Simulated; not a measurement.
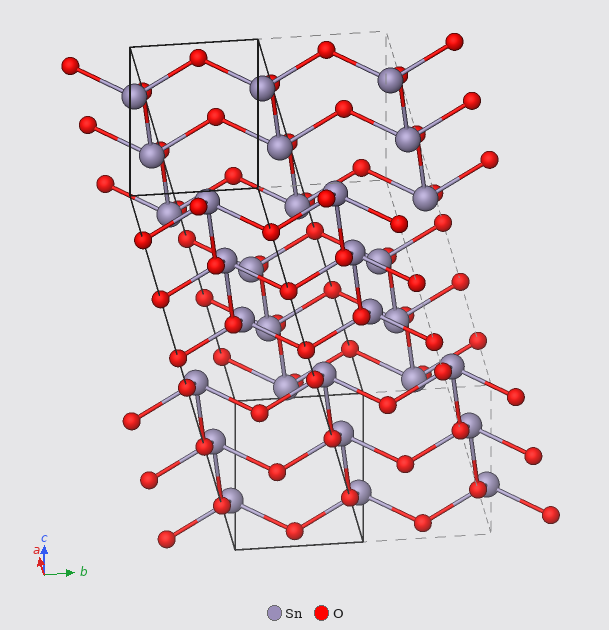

A ball-and-stick rendering, viewed from a general direction. 1×2×1 cells are drawn; the solid outline is the conventional unit cell. Some atoms of the next cells are drawn as well.

SnO, space group C2/m (No. 12), a = 22.86 Å, b = 3.81 Å, c = 4.94 Å, α = 90.00°, β = 90.00°, γ = 90.00°.

All computed values are from the program, DFT r2SCAN, scalar-relativistic, plane waves, PAW. Settings: wavefunction cutoff 500 eV, k-points about 0.19 Å⁻¹ apart, Gaussian smearing of 0.03 eV, no spin polarisation.

Is it conducting or gapped at this level?

No gap: in this calculation bands cross the Fermi level.

What pressure does the calculation give for this cell?

The computed pressure is 1.5 GPa (compressed: it would expand). The stress isn't hydrostatic: its largest component is 8.7 GPa in size.

Its origin is a structure listed in the Materials Project. The cell was then strained or its atoms displaced on purpose. An electronic-structure calculation with the program was run on it.

At this level of theory the run's own cell isn't at rest (forces up to 6.3 eV/Å), so its distances can differ from those at equilibrium, the more so the softer the solid.

Run time: the r2SCAN single point behind this (12 atoms in its input) needed 26 s of wall time on 2 threads of AMD EPYC 9R45 (Zen 5), with a peak memory of 1.7 GiB. The command was `dft run input.yaml --threads 2 --pin off --max-ram 5120MiB --backend cpu --events-out ev --progress --plain --runs-dir out`. The host was shared, so the time is rough. The program was a development build.
